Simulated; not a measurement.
# AlGaN2: a stacking-fault curve

The task, for AlGaN2: slide the crystal rigidly across a (0 0 1) plane.

Computed with an electronic-structure code (DFT r2SCAN, scalar-relativistic, plane waves, PAW, unless a step's input says otherwise).

## (1) The structure to begin with

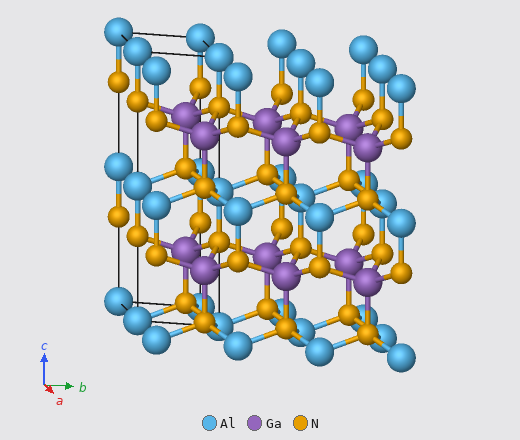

The starting structure, seen slightly off an axis (aluminium blue, gallium purple, nitrogen amber). 2×3×1 cells are drawn. Atoms on the faces are drawn again on the opposite ones.

Structure file:

```
CELL_PARAMETERS angstrom
-3.14528 0.00000 0.00000
-1.57264 -2.72389 0.00000
0.00000 0.00000 10.19379
ATOMIC_POSITIONS crystal
Al 0.00000 0.00000 0.49963
Al 0.00000 0.00000 0.99963
Ga 0.66667 0.66667 0.24859
Ga 0.66667 0.66667 0.74859
N 0.66667 0.66667 0.05590
N 0.66667 0.66667 0.55590
N 0.00000 0.00000 0.31408
N 0.00000 0.00000 0.81408
```

It goes back to an entry of the Materials Project, which need not be the stable form.

The cell is taken as given, not relaxed at this level.

## (2) The undisturbed cell

Contents of input.yaml:

```yaml
crystal:
  lattice:
    - [-3.1452826441, 0.0, 0.0]
    - [-1.5726413221, -2.7238946718, 0.0]
    - [0.0, 0.0, 10.19378746]
  atoms:
    - { symbol: Al, position: [0.0, 0.0, 0.499631885] }
    - { symbol: Al, position: [0.0, 0.0, 0.999631885] }
    - { symbol: Ga, position: [0.6666666667, 0.6666666667, 0.248587105] }
    - { symbol: Ga, position: [0.6666666667, 0.6666666667, 0.748587105] }
    - { symbol: "N", position: [0.6666666667, 0.6666666667, 0.05590182] }
    - { symbol: "N", position: [0.6666666667, 0.6666666667, 0.55590182] }
    - { symbol: "N", position: [0.0, 0.0, 0.314079195] }
    - { symbol: "N", position: [0.0, 0.0, 0.814079195] }
basis:
  ecutwfc: 500
kpoints:
  mp_grid: { grid: [8, 8, 3] }
hamiltonian:
  xc: r2scan
scf:
  occupations: { method: gaussian, width: 0.05 }
output:
  forces: true
  stress: true
  eigenvalues: true
```

The run is started by

```console
$ dft run input.yaml --threads 2 --pin off --max-ram 5120MiB --backend cpu --events-out ev --progress --plain --runs-dir out
```

## (3) Next: a stacking-fault curve

The cut lies on the cell's a–b face, a (0 0 1) plane of area 8.57 Å², between layers 1.96 Å apart (N below, Ga above); the cell is 10.2 Å thick. Vector c is tilted by f times 1·a + 0·b (length 3.145 Å) with the atoms' Cartesian places fixed: one unrelaxed fault per cell.

## (4) f = 0.200

Contents of input.yaml:

```yaml
crystal:
  lattice:
    - [-3.1452826441, 0.0, 0.0]
    - [-1.5726413221, -2.7238946718, 0.0]
    - [-0.6290565288, 0.0, 10.19378746]
  atoms:
    - { symbol: Al, position: [-0.069476377, 0.0, 0.347381885] }
    - { symbol: Al, position: [-0.169476377, 0.0, 0.847381885] }
    - { symbol: Ga, position: [0.6473992457, 0.6666666667, 0.096337105] }
    - { symbol: Ga, position: [0.5473992457, 0.6666666667, 0.596337105] }
    - { symbol: "N", position: [0.4859363027, 0.6666666667, 0.90365182] }
    - { symbol: "N", position: [0.5859363027, 0.6666666667, 0.40365182] }
    - { symbol: "N", position: [-0.032365839, 0.0, 0.161829195] }
    - { symbol: "N", position: [-0.132365839, 0.0, 0.661829195] }
basis:
  ecutwfc: 500
kpoints:
  mp_grid: { grid: [8, 8, 3] }
hamiltonian:
  xc: r2scan
scf:
  occupations: { method: gaussian, width: 0.05 }
output:
  forces: true
  stress: true
  eigenvalues: true
```

## (5) Point f = 0.400

Contents of input.yaml:

```yaml
crystal:
  lattice:
    - [-3.1452826441, 0.0, 0.0]
    - [-1.5726413221, -2.7238946718, 0.0]
    - [-1.2581130576, 0.0, 10.19378746]
  atoms:
    - { symbol: Al, position: [-0.138952754, 0.0, 0.347381885] }
    - { symbol: Al, position: [-0.338952754, 0.0, 0.847381885] }
    - { symbol: Ga, position: [0.6281318247, 0.6666666667, 0.096337105] }
    - { symbol: Ga, position: [0.4281318247, 0.6666666667, 0.596337105] }
    - { symbol: "N", position: [0.3052059387, 0.6666666667, 0.90365182] }
    - { symbol: "N", position: [0.5052059387, 0.6666666667, 0.40365182] }
    - { symbol: "N", position: [-0.064731678, 0.0, 0.161829195] }
    - { symbol: "N", position: [-0.264731678, 0.0, 0.661829195] }
basis:
  ecutwfc: 500
kpoints:
  mp_grid: { grid: [8, 8, 3] }
hamiltonian:
  xc: r2scan
scf:
  occupations: { method: gaussian, width: 0.05 }
output:
  forces: true
  stress: true
  eigenvalues: true
```

## (6) f = 0.100

Contents of input.yaml:

```yaml
crystal:
  lattice:
    - [-3.1452826441, 0.0, 0.0]
    - [-1.5726413221, -2.7238946718, 0.0]
    - [-0.3145282644, 0.0, 10.19378746]
  atoms:
    - { symbol: Al, position: [-0.0347381885, 0.0, 0.347381885] }
    - { symbol: Al, position: [-0.0847381885, 0.0, 0.847381885] }
    - { symbol: Ga, position: [0.6570329562, 0.6666666667, 0.096337105] }
    - { symbol: Ga, position: [0.6070329562, 0.6666666667, 0.596337105] }
    - { symbol: "N", position: [0.5763014847, 0.6666666667, 0.90365182] }
    - { symbol: "N", position: [0.6263014847, 0.6666666667, 0.40365182] }
    - { symbol: "N", position: [-0.0161829195, 0.0, 0.161829195] }
    - { symbol: "N", position: [-0.0661829195, 0.0, 0.661829195] }
basis:
  ecutwfc: 500
kpoints:
  mp_grid: { grid: [8, 8, 3] }
hamiltonian:
  xc: r2scan
scf:
  occupations: { method: gaussian, width: 0.05 }
output:
  forces: true
  stress: true
  eigenvalues: true
```

## (7) f = 0.300

Contents of input.yaml:

```yaml
crystal:
  lattice:
    - [-3.1452826441, 0.0, 0.0]
    - [-1.5726413221, -2.7238946718, 0.0]
    - [-0.9435847932, 0.0, 10.19378746]
  atoms:
    - { symbol: Al, position: [-0.1042145655, 0.0, 0.347381885] }
    - { symbol: Al, position: [-0.2542145655, 0.0, 0.847381885] }
    - { symbol: Ga, position: [0.6377655352, 0.6666666667, 0.096337105] }
    - { symbol: Ga, position: [0.4877655352, 0.6666666667, 0.596337105] }
    - { symbol: "N", position: [0.3955711207, 0.6666666667, 0.90365182] }
    - { symbol: "N", position: [0.5455711207, 0.6666666667, 0.40365182] }
    - { symbol: "N", position: [-0.0485487585, 0.0, 0.161829195] }
    - { symbol: "N", position: [-0.1985487585, 0.0, 0.661829195] }
basis:
  ecutwfc: 500
kpoints:
  mp_grid: { grid: [8, 8, 3] }
hamiltonian:
  xc: r2scan
scf:
  occupations: { method: gaussian, width: 0.05 }
output:
  forces: true
  stress: true
  eigenvalues: true
```

## (8) Point f = 0.500

Contents of input.yaml:

```yaml
crystal:
  lattice:
    - [-3.1452826441, 0.0, 0.0]
    - [-1.5726413221, -2.7238946718, 0.0]
    - [-1.572641322, 0.0, 10.19378746]
  atoms:
    - { symbol: Al, position: [-0.1736909425, 0.0, 0.347381885] }
    - { symbol: Al, position: [-0.4236909425, 0.0, 0.847381885] }
    - { symbol: Ga, position: [0.6184981142, 0.6666666667, 0.096337105] }
    - { symbol: Ga, position: [0.3684981142, 0.6666666667, 0.596337105] }
    - { symbol: "N", position: [0.2148407567, 0.6666666667, 0.90365182] }
    - { symbol: "N", position: [0.4648407567, 0.6666666667, 0.40365182] }
    - { symbol: "N", position: [-0.0809145975, 0.0, 0.161829195] }
    - { symbol: "N", position: [-0.3309145975, 0.0, 0.661829195] }
basis:
  ecutwfc: 500
kpoints:
  mp_grid: { grid: [8, 8, 3] }
hamiltonian:
  xc: r2scan
scf:
  occupations: { method: gaussian, width: 0.05 }
output:
  forces: true
  stress: true
  eigenvalues: true
```

(Steps that only read results are left out.)

What does the calculation give? Wanted: largest shear traction sampled.

**Answer**, as computed:

| quantity | value |
| --- | --- |
| highest fault energy sampled | 2631 mJ/m² at f = 0.500 |
| largest shear traction sampled | 27.1 GPa |

What this shows: Of the points run, the one at f = 0.500 is highest, 2631 mJ/m². The values are for rigid blocks: relaxation normal to the plane would bring them down. The gap on the mesh stays between 2.71 and 3.37 eV.

Timing: 6 of the runs behind this (r2SCAN single point; inputs of 8 atoms) needed 8.9 to 33 s of wall time each (median 33 s), on 2 threads of Arm Neoverse V1. The hosts were shared with other jobs. The program was a development build.
